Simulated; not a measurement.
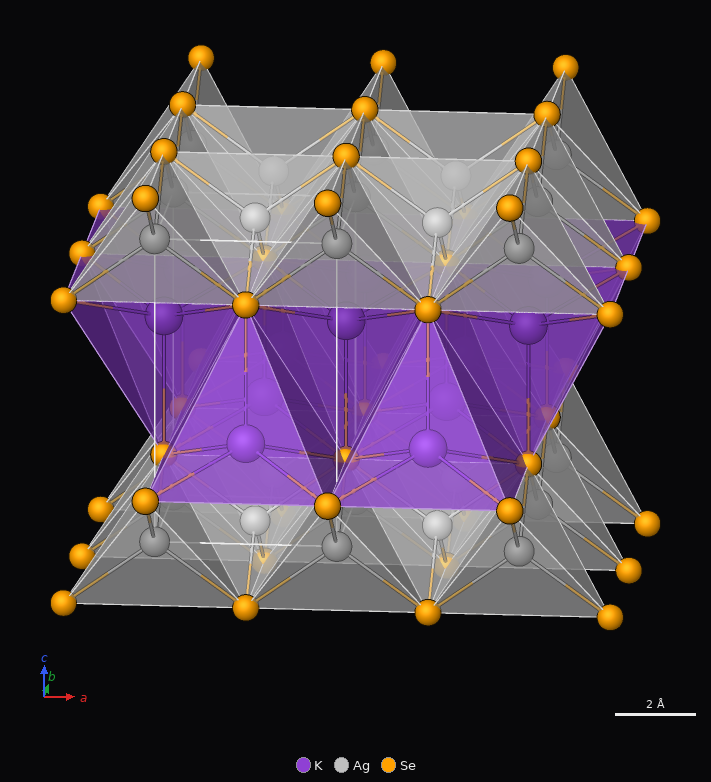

The input geometry (polyhedral view of the cell of the calculation, repeated 2 × 2 × 1, seen at an oblique angle; polyhedra are completed across the faces of the cell).

Single-point calculation, with input and output: KAgSe

System: KAgSe (6 atoms in the cell).
Method: DFT, r2SCAN, plane waves, PAW.

The structure derives from an entry of the Crystallography Open Database.

**Input file**
```yaml
crystal:
  lattice:
    - [4.5930355096, 0.0, 0.0]
    - [0.0, 4.5930355096, 0.0]
    - [0.0, 0.0, 7.85571854]
  atoms:
    - { symbol: K, position: [0.0, 0.5, 0.6682677085], spin: 2.0 }
    - { symbol: K, position: [0.5, 0.0, 0.3317322915] }
    - { symbol: Ag, position: [0.0, 0.0, 0.0] }
    - { symbol: Ag, position: [0.5, 0.5, 0.0] }
    - { symbol: Se, position: [0.0, 0.5, 0.2105200721] }
    - { symbol: Se, position: [0.5, 0.0, 0.7894799279] }
basis:
  ecutwfc: 500
kpoints:
  mp_grid: { grid: [6, 6, 4] }
hamiltonian:
  xc: r2scan
scf:
  occupations: { method: gaussian, width: 0.02 }
  max_iter: 50
output:
  forces: true
  eigenvalues: true
  stress: true
```

Machine: 1 thread of Arm Neoverse V2, 24 GiB of memory available, shared host.

Launch command:
```bash
dft run input.yaml --threads 1 --pin off --max-ram 2560MiB --backend cpu --events-out ev --progress --plain --runs-dir out
```

**Log**
```
Error: inconsistent input (magnetization.spin_polarized): false but per-atom `spin:`, `per_species`, `initial_magnetization`, `magnetic_field`, or `spin_locking` is set
```

**What the run reported**

```csv
quantity,value
outcome,refused by the program
space group (tolerance 0.01 Å),P4/nmm (129)
```

The input was spoiled on purpose: a moment without spin polarisation (`magnetization` and `crystal.atoms[0].spin`). The program refused the input: “inconsistent input (magnetization.spin_polarized): false but per-atom `spin:`, `per_species`, `initial_magnetization`, `magnetic_field`, or `spin_locking` is set”

Time and hardware: the run behind this (6 atoms in its input) lasted 0.01 s of wall time on one thread of Arm Neoverse V2. The machine was shared, so the time is rough. The program was a development build.
